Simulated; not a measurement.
**Run report: AlRu, single-point calculation**

AlRu (R-3m, 2 atoms in the cell), computed with DFT PBE, scalar-relativistic, plane waves, PAW, no spin polarisation.

The structure derives from an entry of the Crystallography Open Database. It belongs to a series of runs on one base structure; here: ratio of the length along [111] to the lengths across it x 1.2, volume and fractional coordinates fixed.

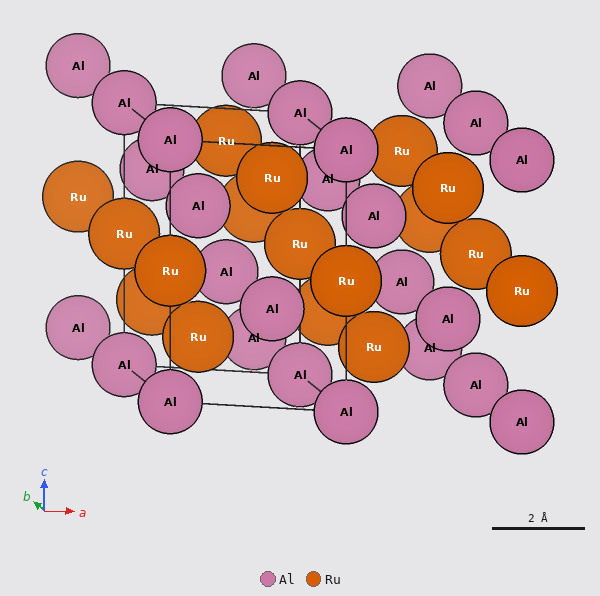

*The structure (spheres-only view of the cell 3 times as large as that of the calculation, set on its symmetry axes, repeated 2 × 2 × 1, seen slightly off an axis). An atom can appear more than once, as a periodic image.*

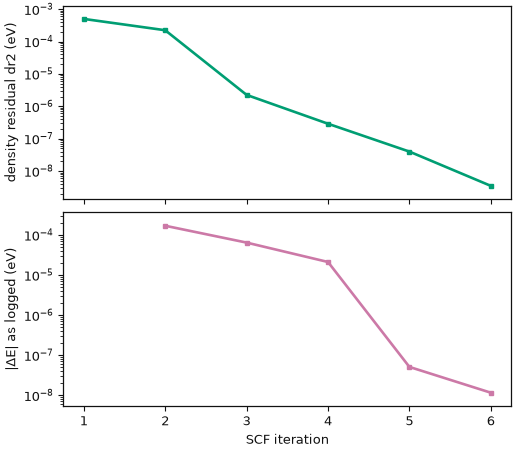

*Convergence of the self-consistent field: density residual dr2 and size of the energy change against the SCF iteration.*

The residual falls at every step.

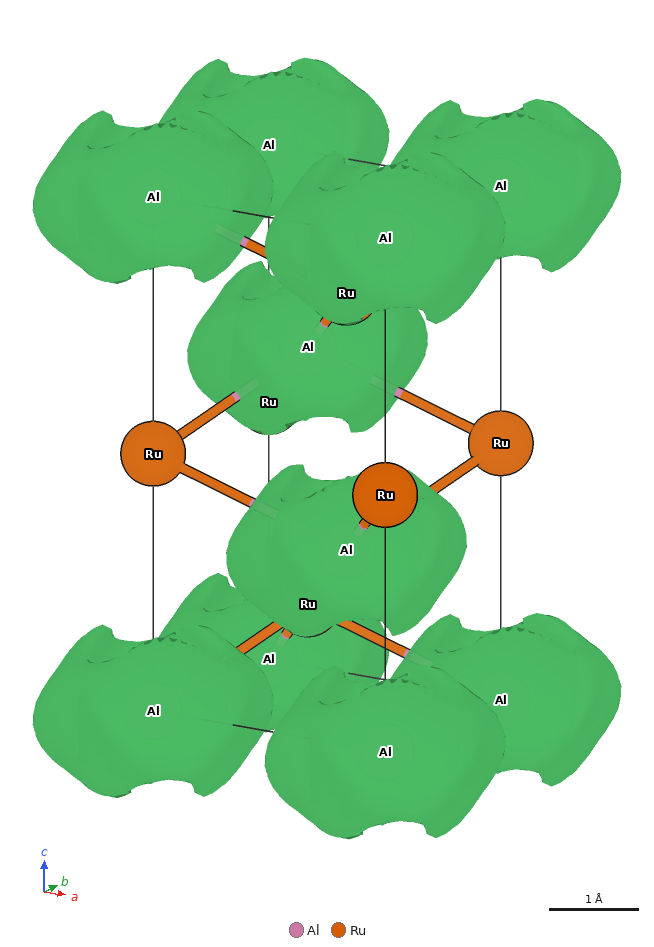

*Isosurface of the electron localisation function at 0.45 (green), seen slightly off an axis. Core shells and regions of very low density are left out. Sticks mark near contacts. The outline is the cell set on symmetry axes.*

Profiles from the grid: Al–Ru (2.50 Å): the ELF is about 0.40 at the midpoint; no localised pair between them. The plotted fields are those of the smooth pseudo-waves, so they aren't physical inside the PAW spheres.

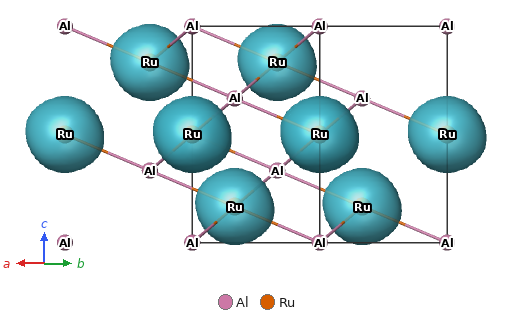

*Isosurface of the valence pseudo-density at 0.6 e/Å³ (cyan), seen along [110]. Sticks mark near contacts. The outline is the cell set on symmetry axes.*

At this value the density breaks into separate islands; it holds about 70 % of the electrons treated as valence (semicore included). It is pinched off along the Al–Ru (2.50 Å) contacts. On the grid the lowest density along these lines, outside the cores, is 0.3 e/Å³ (Al–Ru, 2.50 Å).

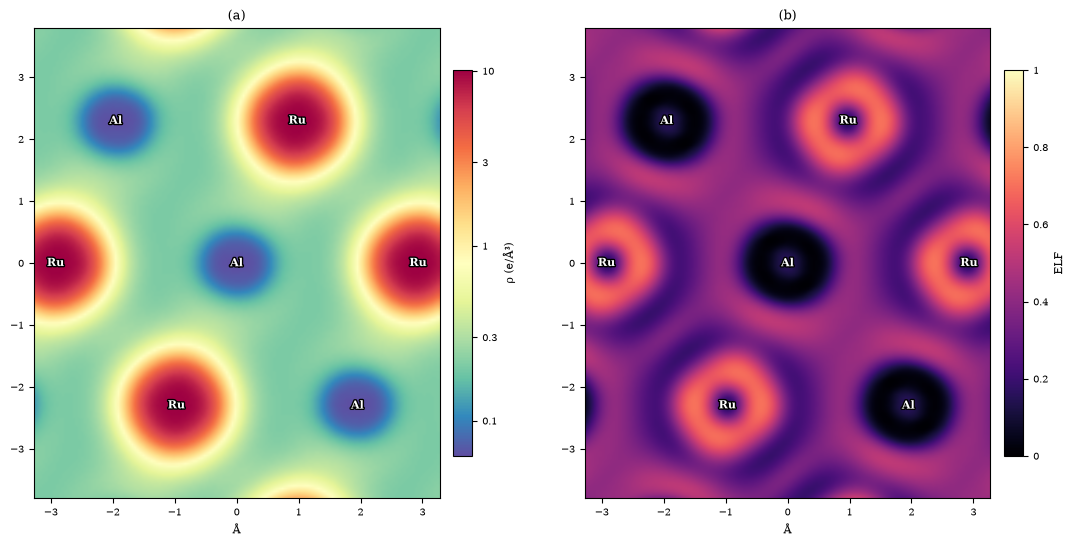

*(a) valence charge density (pseudo); (b) ELF on the (110) plane of the conventional cell.*

Al–Ru (2.50 Å): the density is about 0.42 e/Å³ at the midpoint; the ELF is about 0.40 at the midpoint; no localised pair between them. Away from the nuclei the density in this plane falls to 0.2 e/Å³ at its lowest. The strong features right at Ru lie inside the PAW spheres (semicore, d or f shells) and say nothing about bonding.

The input that produced these results follows, with the program's output.

**Input**
```yaml
crystal:
  lattice:
    - [3.0028836096, 0.1876802256, 0.1876802256]
    - [0.1876802256, 3.0028836096, 0.1876802256]
    - [0.1876802256, 0.1876802256, 3.0028836096]
  atoms:
    - { symbol: Al, position: [0.0, 0.0, 0.0] }
    - { symbol: Ru, position: [0.5, 0.5, 0.5] }
basis:
  ecutwfc: 420
kpoints:
  mp_grid: { grid: [18, 18, 18] }
hamiltonian:
  xc: pbe
scf:
  occupations: { method: gaussian, width: 0.15 }
output:
  forces: true
  stress: true
  eigenvalues: true
  write_density: true
  write_potential: true
  elf: true
  volumetric_format: npy
```

Command:
```bash
dft run input.yaml --threads 1 --pin off --max-ram 2560MiB --backend cpu --events-out ev --progress --plain --runs-dir out
```

**What the program printed**
```
Engine: dft, x86_64-unknown-linux-gnu
Pseudopotentials: kind: paw
Pseudopotential: Al, paw, valence charge 3, recommended cutoff 420 eV (normal), Al.paw
Pseudopotential: Ru, paw, valence charge 16, recommended cutoff 420 eV (normal), Ru.paw
Functional definition: PBE
  parameter kappa = 0.804
  parameter beta = 0.06672455060314922
  exchange = pbe_x(kappa = kappa, mu = beta*pi^2/3)
  correlation = pbe_c(beta = beta)
Crystal: 2 atoms, lattice volume = 26.774 Å³
Basis set: ecut = 420 eV, 511 PW (Γ), exchange–correlation on 48×48×48 points (8 copies of the dense FFT grid, shifted against one another)
Bands: 14, of which v1, the nominal top of the filled ones, is band 10 counted from 1 (9 counted from 0)
Symmetry: 12 space group operations
Space group: R-3m (ITA 166), of the structure as read, at distance tolerance 3.0e-5 Å
k-points: 580 of 5832
Non-local potential: Al, projectors of the file, l = 0: 2, l = 1: 2, l = 2: 1
Non-local potential: Ru, projectors of the file, l = 0: 3, l = 1: 2, l = 2: 2, l = 3: 1
PAW form: soft (Blöchl's): semilocal exchange-correlation on the pseudo side does not see the compensation charge
PAW one-centre angular grid: Al, 110 points (default); XC on 64 Gauss nodes
PAW one-centre angular grid: Ru, 590 points (default); XC on 64 Gauss nodes
Initial density: superposition of atomic densities (neutral atoms: chi_scale 0, normalization atom), corrected by the library's trained network
Initial wavefunctions: pseudopotential atomic-orbital guess
Functional: x = pbe(κ = 0.804, μ = 0.2195149727645171), c = pbe(β = 0.06672455060314922)
SCF iter   1: F=—  HF=-6417.114653 eV  |F-HF|=—  |Δ(HF+E_count)|=         —  Δρ=1.90e-3  dr2=5.01e-4  ethr=1.77e-3  ⟨swp⟩=5.0  Hψ=41532  notcnv=0
preconditioner: auto → none  [metal: Δε(μ)=0.001 eV  Ē_g=8.876 eV  σ=0.150 eV  W_gap=0.00  n_scr=6 (ndim 8)  ℏωp=23.8 eV  f_vac=0.000  D(μ)=1.72/eV (n_scr^D=20)  sad-step TF]
SCF iter   2: F=—  HF=-6417.114483 eV  |F-HF|=—  |Δ(HF+E_count)|=   1.70e-4  Δρ=1.10e-3  dr2=2.24e-4  ethr=2.64e-6  ⟨swp⟩=2.0  Hψ=16310  notcnv=0
SCF iter   3: F=—  HF=-6417.114418 eV  |F-HF|=—  |Δ(HF+E_count)|=   6.46e-5  Δρ=1.66e-4  dr2=2.25e-6  ethr=1.18e-6  ⟨swp⟩=2.1  Hψ=13540  notcnv=0
SCF iter   4: F=—  HF=-6417.114397 eV  |F-HF|=—  |Δ(HF+E_count)|=   2.12e-5  Δρ=4.11e-5  dr2=2.89e-7  ethr=1.18e-8  ⟨swp⟩=2.0  Hψ=10670  notcnv=0
iter 5 did not close the SCF: its close was put off for the readings that it lacked (scf_convergence_deferred on its scf_iter line)
SCF iter   5: F=-6417.114397 eV  HF=-6417.114397 eV  |F-HF|=3.74e-8  |Δ(HF+E_count)|=   5.10e-8  Δρ=1.54e-5  dr2=3.98e-8  ethr=1.52e-9  ⟨swp⟩=2.0  Hψ=12977  notcnv=0
SCF iter   6: F=-6417.114397 eV  HF=-6417.114397 eV  |F-HF|=3.34e-9  |Δ(HF+E_count)|=   1.16e-8  Δρ=4.84e-6  dr2=3.48e-9  ethr=2.10e-10  ⟨swp⟩=5.3  Hψ=43425  notcnv=0
SCF 1 converged in 6 iterations: F = -6417.114397 eV  dr2 = 3.48e-9
  greatest PAW one-centre occupation: 0.999 electrons in one spin orbital (limit 2), on the Ru atom at site 1 (counted from 0), in its partial waves of l = 0
SCF converged after 6 iterations
Free energy (F): -6417.114397 eV
Harris-Foulkes:  -6417.114397 eV  (|F-HF|=3.34e-9)
Internal energy: -6417.094967 eV  (E = F + TS)
E sigma→0 (E₀):  -6417.104682 eV
Entropy (-TS):   -0.019430 eV (-9.715 meV/atom)
Fermi energy:    16.064543 eV
--- Per-component energies (eV) ---
  E_band       = -119.970060
  E_kinetic    = 544.617853
  E_local      = -1799.136449  (includes V_loc(G=0)·N_el)
  E_nonlocal   = 355.428320
  E_hartree    = 638.766522
  E_xc         = -232.494647
  E_vxc        = -271.058290  (∫ρ·V_xc dr)
  E_paw        = -3929.578782  (= ΣΔE_a)
  E_vpaw       = -227.357139  (= ΣTr[D̂ρ^β])
  E_aug_tail   = -0.000176  (compensation charges beyond the density's cutoff)
  E_ewald      = -1994.697607
  E_smearing   = -0.019430  (= −TS)
  E_closure    = 0.000000  (closes the sum)
  Σ components = -6417.114397   (vs F -6417.114397, Δ=0.00e0)
--- Forces (eV/Å), atoms counted from 1 ---
  atom   1  Al     0.00000000     0.00000000     0.00000000
  atom   2  Ru     0.00000000     0.00000000     0.00000000
  max |Σ_I F_I| component: 5.51e-29 eV/Å
--- Stress (GPa, compression-positive) ---
        7.999761      -9.843017      -9.843017
       -9.843017       7.999761      -9.843017
       -9.843017      -9.843017       7.999761
  P = ⅓ Tr σ = 7.9998 GPa (79.998 kbar)
--- Band table (eV; the first three rows and the last of 580) ---
  k-point 0: bands = ["-55.6565", "-25.6415", "-25.6415", "-25.6043", "6.4789", "12.6415", "12.6415", "15.7844", "15.7844", "16.4788", "22.2244", "22.2244", "22.6808", "27.5140"]
  k-point 1: bands = ["-55.6560", "-25.6453", "-25.6411", "-25.6062", "6.5393", "12.6583", "12.6608", "15.7144", "15.7690", "16.4452", "21.9940", "22.3521", "22.7272", "27.3643"]
  k-point 2: bands = ["-55.6548", "-25.6584", "-25.6398", "-25.6092", "6.7188", "12.6987", "12.7164", "15.5263", "15.7173", "16.3665", "21.3386", "22.7111", "22.9686", "26.9598"]
  k-point 579: bands = ["-55.6147", "-25.8060", "-25.7656", "-25.7656", "11.1276", "11.7138", "11.7138", "16.9562", "17.5364", "17.5364", "20.4672", "21.3497", "21.3497", "22.5613"]
```

**Results in brief**

| quantity | value |
| --- | --- |
| outcome | converged |
| space group (tolerance 0.01 Å) | R-3m (166) |
| electrons treated | 19 |
| free energy | −6417.1144 eV |
| Fermi energy | 16.065 eV |
| gap on the k-point mesh | none (metallic) |
| pressure | 8.00 GPa |
| largest force (length of the vector) | under 0.001 eV/Å |
| hardware | 1 thread of Intel Xeon (Sapphire Rapids), 32 GiB of memory available, shared host |
| wall time | 9 s |
| peak memory | 0.52 GiB |

**Remarks**

The cell is under a pressure of 8.0 GPa at this level, so it is not at its volume of zero pressure.
